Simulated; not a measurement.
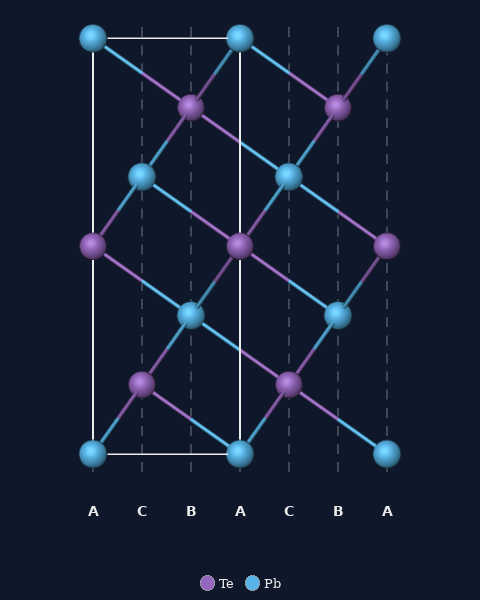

Projection along an edge of the hexagonal mesh, stacking direction [111] upwards. The dashed lines mark the three columns A (0, 0), B (1/3, 2/3) and C (2/3, 1/3). The box is the hexagonal cell of the face-centred cubic lattice. The sequence starts with the first layer at or above the cell's origin.

TePb (space group Fm-3m, No. 225): the end point of a relaxation with DFT PBE, scalar-relativistic, plane waves, PAW.

List the layers of one repeat.

Answer. Pb(A) – Te(C) – Pb(B) – Te(A) – Pb(C) – Te(B) (six layers in 11.38 Å).

How are the Te layers alone stacked?

Answer. Te layers alone: CAB, the cubic close-packed type.

Which positions between or in the Te layers do the other atoms fill?

Answer. Pb: three octahedral sites (per hexagonal cell).

Timing: a run of the PBE cell relaxation behind this (2 atoms in its input) took 3.5 s (wall time) on one thread of Intel Xeon 6975P-C (Granite Rapids), with a peak memory of 0.4 GiB. The host was shared, and the program was a development build.
